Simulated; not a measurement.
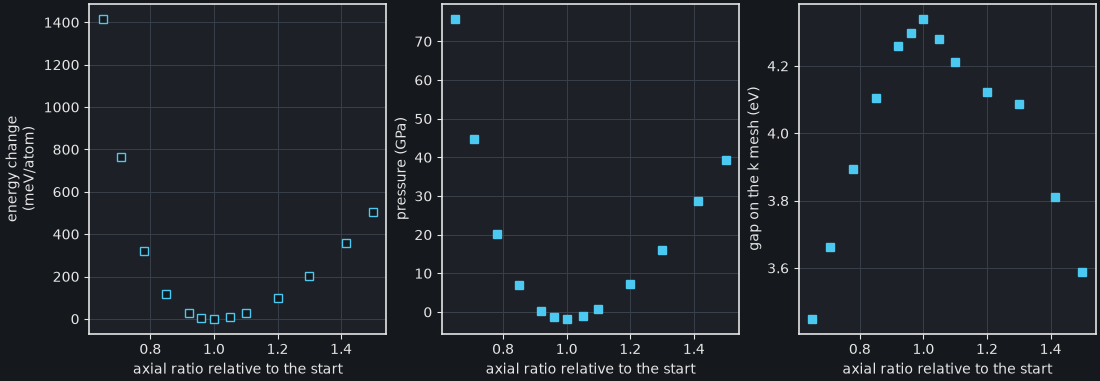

The figure shows the energy change, pressure and gap on the k mesh against relative axial ratio for MgO, space group Fm-3m (No. 225).

Starting cell:
```xyz
2
Lattice="0.0000 2.1351 2.1351 2.1351 0.0000 2.1351 2.1351 2.1351 0.0000" Properties=species:S:1:pos:R:3 pbc="T T T"
Mg    0.0000    0.0000    0.0000
O     2.1351    2.1351    2.1351
```

Computed with an electronic-structure code: deformation of a crystal at fixed volume, lengths along the axis scaled against those across it, fractional coordinates fixed, by plane-wave density functional theory with PAW datasets, free energies less that of the undisturbed cell, pressure positive in compression; scalar-relativistic. Level: PBE, no spin polarisation.

- wave cutoff: 350 eV
- k mesh: 6×6×6
- occupations: Gaussian
- smearing width: 0.05 eV
- k shift: (0, 0, 0) (mesh steps)
- start: as given
- path: tetragonal
- axis direction: (0, 0, 1) (Cartesian unit vector)

### Where does the curve of the energy change have its lowest point?

The lowest computed point is at relative axial ratio 1.000 (0 meV/atom).

### What does the pressure do across the range?

It goes from 75.9 GPa at relative axial ratio 0.650 to 39.3 GPa at 1.500, not monotonically, with a low of −1.8 GPa at 1.000, and changes sign near 0.93 and 1.08.

### How does the gap on the k mesh respond?

It stays open and runs from 3.449 eV at relative axial ratio 0.650 to 3.587 eV at 1.500, with its largest value, 4.341 eV, at 1.000.

Limits of the calculation: coarse k mesh; cutoff under the advised one; reference crystal is not relaxed.

Cost: 13 of the runs behind this (PBE single point; inputs of 2 atoms) took 1 to 1.4 s of wall time each (median 1.3 s), on one thread of Intel Xeon at 2.5 GHz (Skylake/Cascade Lake). Launch command: `dft run input.yaml --threads 1 --pin off --max-ram 2560MiB --backend cpu --events-out ev --progress --plain --runs-dir out`. The hosts were shared, so the times are rough. The program was a development build.
